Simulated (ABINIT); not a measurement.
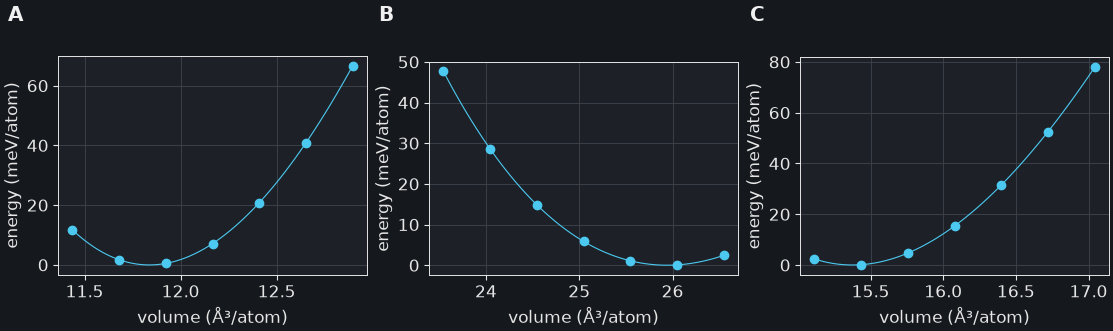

Each panel shows the energy against volume for one of these solids: HgS, F-43m (No. 216); TiPd, Pm-3m (No. 221); ZrN, Fm-3m (No. 225).

Calculation (ABINIT 10.8.3): plane-wave DFT, no spin polarisation; energies at scaled volumes of the given cell, shape and fractions fixed, counted from the fit's minimum, third-order Birch-Murnaghan fit. Level: PBE with D3(BJ).

**Match the panels to the solids.**

A is ZrN (energy from 0.49 meV/atom to 66.71 meV/atom, V0 11.84 Å³/atom, B0 262 GPa); B is HgS (energy from 0.10 meV/atom to 47.64 meV/atom, V0 25.94 Å³/atom, B0 56.8 GPa); C is TiPd (energy from 0.07 meV/atom to 78.03 meV/atom, V0 15.38 Å³/atom, B0 166 GPa).

For HgS, limits of the calculation: pressures at fixed basis lie under the slope of the energies; spin-orbit coupling left out, heavy elements.

For TiPd, limits of the calculation: pressures at fixed basis lie under the slope of the energies.

For ZrN, limits of the calculation: pressures at fixed basis lie under the slope of the energies; the cutoff is too low for a sound stress, which is left out.

Timing: 3 timed runs behind this (PBE+D3(BJ) equation of state; inputs of 2 atoms) took 2.4 to 5.9 min of wall time each, on one thread of Arm Neoverse V1. Launch command: `abinit run.abi > log 2>&1`. The hosts were shared, so the times are rough.
